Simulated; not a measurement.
**Two runs on Al6Ru**

System: Al6Ru (Cmcm, 14 atoms in the cell).
Method of the first run: DFT r2SCAN, scalar-relativistic, plane waves, PAW, no spin polarisation.

The structure derives from a Materials Project entry. Text and figures count atoms from 1; the logs count them from 0 in places.

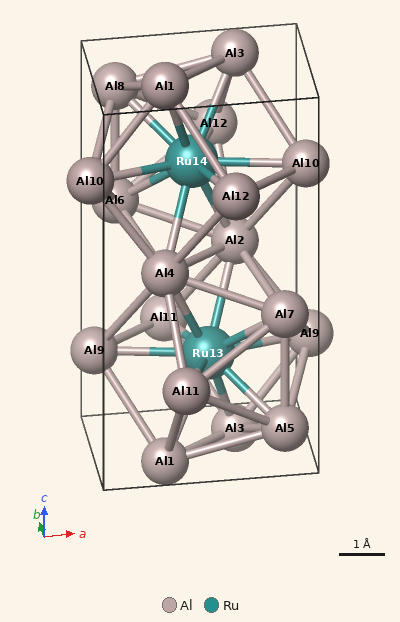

The structure (ball-and-stick view of the cell of the calculation, seen at an oblique angle; atoms are numbered from 1 in the order of the input). An atom can appear more than once, as a periodic image. Near neighbours in the periodic cell (some may lie outside the picture): Al has 9 Al at 2.70 to 2.96 Å and 2 Ru at 2.56 to 2.62 Å; Al has 10 Al at 2.56 to 2.95 Å and 1 Ru at 2.50 Å; Ru has 10 Al at 2.50 to 2.62 Å.

**Input file, the first run**
```yaml
crystal:
  lattice:
    - [3.7297716873, -3.260128098, 0.0]
    - [3.7297716873, 3.260128098, 0.0]
    - [0.0, 0.0, 8.91300468]
  atoms:
    - { symbol: Al, position: [0.31901488, 0.31901488, 0.0] }
    - { symbol: Al, position: [0.68098512, 0.68098512, 0.5] }
    - { symbol: Al, position: [0.68098512, 0.68098512, 0.0] }
    - { symbol: Al, position: [0.31901488, 0.31901488, 0.5] }
    - { symbol: Al, position: [0.8571994, 0.1428006, 0.09841014] }
    - { symbol: Al, position: [0.1428006, 0.8571994, 0.59841014] }
    - { symbol: Al, position: [0.8571994, 0.1428006, 0.40158986] }
    - { symbol: Al, position: [0.1428006, 0.8571994, 0.90158986] }
    - { symbol: Al, position: [0.02104558, 0.617227, 0.25] }
    - { symbol: Al, position: [0.97895442, 0.382773, 0.75] }
    - { symbol: Al, position: [0.382773, 0.97895442, 0.25] }
    - { symbol: Al, position: [0.617227, 0.02104558, 0.75] }
    - { symbol: Ru, position: [0.53502658, 0.46497342, 0.25] }
    - { symbol: Ru, position: [0.46497342, 0.53502658, 0.75] }
basis:
  ecutwfc: 500
kpoints:
  mp_grid: { grid: [4, 4, 2] }
hamiltonian:
  xc: r2scan
scf:
  occupations: { method: gaussian, width: 0.1 }
output:
  forces: true
  stress: true
  eigenvalues: true
```

Command:
```bash
dft run input.yaml --threads 4 --pin off --max-ram 10240MiB --backend cpu --events-out ev --progress --plain --runs-dir out
```

Hardware: 4 threads of Oxide Virtual Turin-like (Zen 5), 32 GiB of memory available, shared host.

**Output, shortened to warnings, some set-up lines, iterations and results (the first run)**
```
Basis set: ecut = 500 eV, 5511 PW (Γ), exchange–correlation on 160×160×288 points (64 copies of the dense FFT grid, shifted against one another)
Symmetry: 8 space group operations
k-points: 14 of 32
Initial density: superposition of atomic densities (neutral atoms: chi_scale 0, normalization atom), corrected by the library's trained network
[...]
SCF iter   1: F=—  HF=-18271.132702 eV  |F-HF|=—  |Δ(HF+E_count)|=         —  Δρ=5.62e-3  dr2=5.41e-2  dr2_τ=8.46e-2  ethr=1.77e-3  ⟨swp⟩=6.9  Hψ=2976  notcnv=0  defer=2
SCF iter   2: F=—  HF=-18271.264274 eV  |F-HF|=—  |Δ(HF+E_count)|=   1.32e-1  Δρ=3.59e-3  dr2=2.62e-2  dr2_τ=3.23e-4  ethr=7.96e-5  ⟨swp⟩=2.0  Hψ=1242  notcnv=0  defer=102
SCF iter   3: F=—  HF=-18271.260043 eV  |F-HF|=—  |Δ(HF+E_count)|=   4.23e-3  Δρ=4.59e-4  dr2=3.19e-4  dr2_τ=3.21e-5  ethr=3.85e-5  ⟨swp⟩=2.7  Hψ=1068  notcnv=0  defer=102
SCF iter   4: F=—  HF=-18271.260247 eV  |F-HF|=—  |Δ(HF+E_count)|=   2.05e-4  Δρ=1.70e-4  dr2=7.49e-5  dr2_τ=1.31e-6  ethr=4.69e-7  ⟨swp⟩=2.0  Hψ=942  notcnv=0  defer=102
SCF iter   5: F=—  HF=-18271.260327 eV  |F-HF|=—  |Δ(HF+E_count)|=   7.98e-5  Δρ=2.47e-5  dr2=1.52e-6  dr2_τ=5.38e-8  ethr=1.10e-7  ⟨swp⟩=2.0  Hψ=919  notcnv=0  defer=102
SCF iter   6: F=—  HF=-18271.260328 eV  |F-HF|=—  |Δ(HF+E_count)|=   5.28e-7  Δρ=1.14e-5  dr2=4.39e-7  dr2_τ=4.46e-8  ethr=2.23e-9  ⟨swp⟩=2.0  Hψ=940  notcnv=0  defer=102
SCF iter   7: F=—  HF=-18271.260328 eV  |F-HF|=—  |Δ(HF+E_count)|=   1.19e-8  Δρ=6.32e-6  dr2=1.45e-7  dr2_τ=1.24e-8  ethr=6.46e-10  ⟨swp⟩=2.1  Hψ=861  notcnv=0  defer=102
SCF iter   8: F=-18271.260328 eV  HF=-18271.260328 eV  |F-HF|=3.83e-9  |Δ(HF+E_count)|=   1.73e-9  Δρ=1.90e-6  dr2=1.13e-8  dr2_τ=8.89e-11  ethr=1.47e-10  ⟨swp⟩=10.6  Hψ=2702 …
SCF 1 converged in 8 iterations: F = -18271.260328 eV  dr2 = 1.13e-8
SCF converged after 8 iterations
Free energy (F): -18271.260328 eV
Harris-Foulkes:  -18271.260328 eV  (|F-HF|=3.83e-9)
Internal energy: -18271.243112 eV  (E = F + TS)
E sigma→0 (E₀):  -18271.251720 eV
Entropy (-TS):   -0.017216 eV (-1.230 meV/atom)
Fermi energy:    10.227741 eV
--- Per-component energies (eV) ---
  E_band       = -361.570431
  E_kinetic    = 1321.814031
  E_local      = -5386.435638  (includes V_loc(G=0)·N_el)
  E_nonlocal   = 801.975968
  E_hartree    = 2133.109311
  E_xc         = -815.648061
  E_vxc        = -918.595935  (∫ρ·V_xc dr)
  E_paw        = -12637.410104  (= ΣΔE_a)
  E_vpaw       = -500.478210  (= ΣTr[D̂ρ^β])
  E_aug_tail   = 0.000171  (compensation charges beyond the density's cutoff)
  E_vtau       = 53.923020  (kinetic-family band-sum trace: ∫τ·v_τ [+ j·A + Jᵃ·Aᵃ] dr)
  E_ewald      = -3687.305583
  E_core_change = -1.343208  (= ΣΔE_core)
  E_smearing   = -0.017216  (= −TS)
  E_closure    = 0.000000  (closes the sum)
  Σ components = -18271.260328   (vs F -18271.260328, Δ=0.00e0)
--- Forces (eV/Å), atoms counted from 1 ---
  atom   1  Al     0.03655172    -0.00000000     0.00000000
  atom   2  Al    -0.03655172    -0.00000000     0.00000000
  atom   3  Al    -0.03655172    -0.00000000    -0.00000000
  atom   4  Al     0.03655172    -0.00000000    -0.00000000
  atom   5  Al     0.00000000    -0.00262525     0.06746493
  atom   6  Al    -0.00000000     0.00262525     0.06746493
  atom   7  Al     0.00000000    -0.00262525    -0.06746493
  atom   8  Al    -0.00000000     0.00262525    -0.06746493
  atom   9  Al     0.05443710     0.03371721     0.00000000
  atom  10  Al    -0.05443710    -0.03371721    -0.00000000
  atom  11  Al    -0.05443710     0.03371721    -0.00000000
  atom  12  Al     0.05443710    -0.03371721     0.00000000
  atom  13  Ru     0.00000000    -0.02145456     0.00000000
  atom  14  Ru    -0.00000000     0.02145456    -0.00000000
  max |Σ_I F_I| component: 2.43e-17 eV/Å
--- Stress (GPa, compression-positive) ---
        0.776516       0.000000      -0.000000
        0.000000       0.535489      -0.000000
       -0.000000      -0.000000      -0.405863
  P = ⅓ Tr σ = 0.3020 GPa (3.020 kbar)
```

The second run used a changed input.

**The two runs side by side**

| quantity | the first run | the second run |
| --- | --- | --- |
| outcome | converged | converged |
| free energy per atom (eV) | −1305.0900 | −1305.0860 |
| energy per atom, smearing taken to zero (eV) | −1305.0894 | −1305.0853 |
| gap on the mesh (eV) | 0.00 | 0.00 |
| pressure (GPa) | 0.30 | 0.24 |
| largest force (eV/Å) | 0.068 | 0.046 |
| SCF iterations | 8 | 8 |
| irreducible k-points | 14 | 63 |
| plane waves at Γ | 5511 | 5511 |
| wall time (shared host) | 5.5 s | 20 s |

Which change of the input explains these differences?

The change (lines with − go, lines with + come):
```diff
-  mp_grid: { grid: [4, 4, 2] }
+  mp_grid: { grid: [8, 8, 4] }
+  populations: true
```

The free energy of the second run is 4.1 meV per atom higher, which measures how much it depends on this numerical setting. The largest force goes from 0.068 to 0.046 eV/Å. The number of SCF iterations is the same. The irreducible k-points go from 14 to 63. On the same kind of shared host the second run took about 3.7 times as long.

**Output, shortened to warnings, some set-up lines, iterations and results (the second run)**
```
Basis set: ecut = 500 eV, 5511 PW (Γ), exchange–correlation on 160×160×288 points (64 copies of the dense FFT grid, shifted against one another)
Symmetry: 8 space group operations
k-points: 63 of 256
Initial density: superposition of atomic densities (neutral atoms: chi_scale 0, normalization atom), corrected by the library's trained network
[...]
SCF iter   1: F=—  HF=-18271.077519 eV  |F-HF|=—  |Δ(HF+E_count)|=         —  Δρ=5.46e-3  dr2=5.33e-2  dr2_τ=8.45e-2  ethr=1.77e-3  ⟨swp⟩=7.1  Hψ=13583  notcnv=0  defer=7
SCF iter   2: F=—  HF=-18271.207966 eV  |F-HF|=—  |Δ(HF+E_count)|=   1.30e-1  Δρ=3.49e-3  dr2=2.64e-2  dr2_τ=2.77e-4  ethr=7.84e-5  ⟨swp⟩=2.0  Hψ=5624  notcnv=0  defer=424
SCF iter   3: F=—  HF=-18271.203465 eV  |F-HF|=—  |Δ(HF+E_count)|=   4.50e-3  Δρ=8.46e-4  dr2=2.64e-3  dr2_τ=3.05e-4  ethr=3.89e-5  ⟨swp⟩=2.7  Hψ=4886  notcnv=0  defer=424
SCF iter   4: F=—  HF=-18271.203539 eV  |F-HF|=—  |Δ(HF+E_count)|=   7.45e-5  Δρ=6.56e-4  dr2=1.40e-3  dr2_τ=1.81e-4  ethr=3.88e-6  ⟨swp⟩=2.1  Hψ=3877  notcnv=0  defer=424
SCF iter   5: F=—  HF=-18271.203424 eV  |F-HF|=—  |Δ(HF+E_count)|=   1.15e-4  Δρ=1.71e-4  dr2=7.88e-5  dr2_τ=2.13e-6  ethr=2.06e-6  ⟨swp⟩=2.4  Hψ=3570  notcnv=0  defer=424
SCF iter   6: F=—  HF=-18271.203516 eV  |F-HF|=—  |Δ(HF+E_count)|=   9.26e-5  Δρ=4.97e-5  dr2=6.44e-6  dr2_τ=1.41e-7  ethr=1.16e-7  ⟨swp⟩=2.7  Hψ=4692  notcnv=0  defer=424
SCF iter   7: F=—  HF=-18271.203517 eV  |F-HF|=—  |Δ(HF+E_count)|=   6.42e-7  Δρ=1.12e-5  dr2=3.50e-7  dr2_τ=7.31e-9  ethr=9.48e-9  ⟨swp⟩=2.0  Hψ=4261  notcnv=0  defer=424
SCF iter   8: F=-18271.203517 eV  HF=-18271.203517 eV  |F-HF|=4.89e-9  |Δ(HF+E_count)|=   1.75e-7  Δρ=2.73e-6  dr2=2.49e-8  dr2_τ=7.18e-10  ethr=1.47e-10  ⟨swp⟩=10.5  …
SCF 1 converged in 8 iterations: F = -18271.203517 eV  dr2 = 2.49e-8
SCF converged after 8 iterations
Free energy (F): -18271.203517 eV
Harris-Foulkes:  -18271.203517 eV  (|F-HF|=4.89e-9)
Internal energy: -18271.183985 eV  (E = F + TS)
E sigma→0 (E₀):  -18271.193751 eV
Entropy (-TS):   -0.019533 eV (-1.395 meV/atom)
Fermi energy:    10.374371 eV
--- Per-component energies (eV) ---
  E_band       = -361.695093
  E_kinetic    = 1321.733523
  E_local      = -5386.072871  (includes V_loc(G=0)·N_el)
  E_nonlocal   = 801.839987
  E_hartree    = 2132.933960
  E_xc         = -815.609338
  E_vxc        = -918.573896  (∫ρ·V_xc dr)
  E_paw        = -12637.360626  (= ΣΔE_a)
  E_vpaw       = -500.413896  (= ΣTr[D̂ρ^β])
  E_aug_tail   = 0.000171  (compensation charges beyond the density's cutoff)
  E_vtau       = 53.934591  (kinetic-family band-sum trace: ∫τ·v_τ [+ j·A + Jᵃ·Aᵃ] dr)
  E_ewald      = -3687.305583
  E_core_change = -1.343208  (= ΣΔE_core)
  E_smearing   = -0.019533  (= −TS)
  E_closure    = 0.000000  (closes the sum)
  Σ components = -18271.203517   (vs F -18271.203517, Δ=0.00e0)
--- Forces (eV/Å), atoms counted from 1 ---
  atom   1  Al     0.04590568     0.00000000     0.00000000
  atom   2  Al    -0.04590568    -0.00000000     0.00000000
  atom   3  Al    -0.04590568    -0.00000000    -0.00000000
  atom   4  Al     0.04590568     0.00000000    -0.00000000
  atom   5  Al     0.00000000     0.01982059     0.00338881
  atom   6  Al    -0.00000000    -0.01982059     0.00338881
  atom   7  Al     0.00000000     0.01982059    -0.00338881
  atom   8  Al    -0.00000000    -0.01982059    -0.00338881
  atom   9  Al     0.02358688     0.01362350     0.00000000
  atom  10  Al    -0.02358688    -0.01362350    -0.00000000
  atom  11  Al    -0.02358688     0.01362350    -0.00000000
  atom  12  Al     0.02358688    -0.01362350     0.00000000
  atom  13  Ru     0.00000000    -0.02731610    -0.00000000
  atom  14  Ru    -0.00000000     0.02731610     0.00000000
  max |Σ_I F_I| component: 3.47e-17 eV/Å
--- Stress (GPa, compression-positive) ---
        0.173721       0.000000      -0.000000
        0.000000       0.168407      -0.000000
       -0.000000      -0.000000       0.390532
  P = ⅓ Tr σ = 0.2442 GPa (2.442 kbar)
--- Löwdin populations: 14 sites ---
  site symbol       q [e]
     0     Al      3.0043
     1     Al      3.0043
     2     Al      3.0043
     3     Al      3.0043
     4     Al      2.9097
     5     Al      2.9097
     6     Al      2.9097
     7     Al      2.9097
     8     Al      2.8465
     9     Al      2.8465
    10     Al      2.8465
    11     Al      2.8465
    12     Ru     16.1583
    13     Ru     16.1583
  spilling = 0.009435 (of n_electrons = 68.000000)
```
